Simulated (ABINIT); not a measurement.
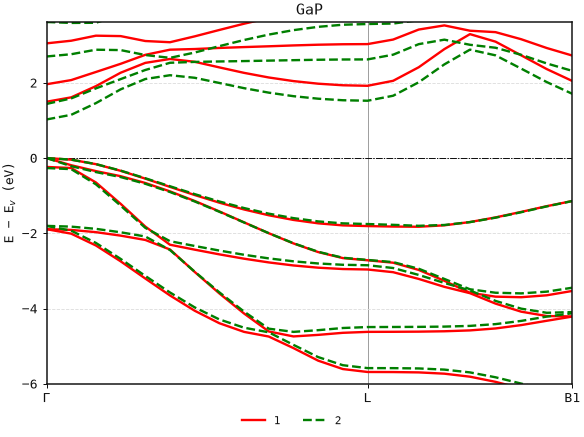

Band structures of GaP, space group R-3m (No. 166), 4 atoms in the primitive cell (a = 3.886 Å, c = 19.292 Å (hexagonal axes)), by two methods on the same cell. Each is counted from its own valence-band top.

**Which curve is which? The methods: r2SCAN, PBEsol.**

1 is r2SCAN; 2 is PBEsol. r2SCAN gives a gap of 1.50 eV along the path and PBEsol gives a gap of 1.02 eV along the path.

Settings. r2SCAN: JTH PAW PBE v2.0, no spin polarisation, no spin-orbit coupling, 7×7×7 k mesh, 653 eV cutoff, Fermi-Dirac smearing of 0.05 eV (ABINIT 10.8.3 (patched build)). PBEsol: JTH PAW PBE v2.0, no spin polarisation, no spin-orbit coupling, 8×8×8 k mesh, 544 eV cutoff, Fermi-Dirac smearing of 0.05 eV (ABINIT 10.8.3 (patched build)).

Points of the k mesh that the path doesn't sample narrow the gap to 0.73 eV (PBEsol) and 1.21 eV (r2SCAN). In reduced coordinates of the cell that was run, L is (0.5, 0, 0) and B1 is (0.5, 0.187, −0.187). The PAW data sets were made with another functional. LDA, GGA and most meta-GGA functionals understate gaps. The usual form of GaP is zincblende.

Wall-clock times with 4 atoms in the input: PBEsol band structure, 6.1 min; r2SCAN band structure, 21 min. They ran on one thread of Arm Neoverse V1. Launch command: `abinit run.abi > log 2>&1`. Each time covers all that its run computed. The hosts were shared with other jobs, which can slow a run.
